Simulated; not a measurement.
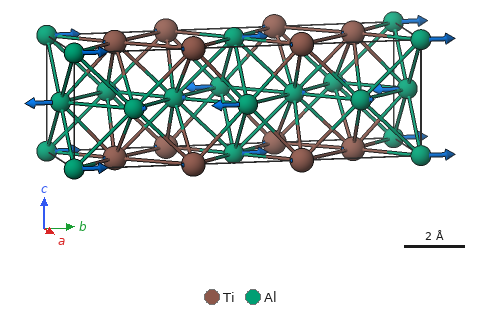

Normal modes of crystalline TiAl$_{2}$, space group Cmmm (No. 65), at the zone centre. The optical levels lie at 220, 233, 236, 243 (×2), 258, 282, 291, 307, 309, 315, 330, 339, 356 (×2) cm⁻¹. One mode is drawn. The blue arrows give the relative displacements of the atoms. The picture is a ball-and-stick view of the conventional cell (2 times the calculation's cell), seen slightly off an axis. Lengths and directions refer to the drawn axes.

All numbers below come from DFT PBEsol, scalar-relativistic, plane waves, PAW. (plane-wave cutoff 420 eV; k-point mesh 10 × 10 × 10; occupations fermi dirac; smearing width 0.15 eV; no spin polarisation)

The frequencies depend somewhat on the k-mesh and the smearing.

Q: To which level does it belong?

A: The level at 291 cm⁻¹. This is the B₂u mode, optical level 7 of 13, counted from below (close levels taken together), infrared-active by symmetry. The Al (2c) and Ti sublattices move against the Al (2a) and Al (4j) sublattices, along b; the kinetic energy is shared as Al 98 %, Ti 2 %. In this calculation the crystal has no gap, so free carriers would screen its infrared response.

Time and hardware: a run of the PBEsol phonon calculation behind this took 5.6 min of wall time on 2 threads of Intel Xeon Platinum 8259CL (Skylake/Cascade Lake), with a peak memory of 1.9 GiB. The command was `dft run input.yaml --threads 2 --pin off --max-ram 7168MiB --backend cpu --events-out ev --progress --plain --runs-dir out`. The host was shared with other jobs. The program was a development build.
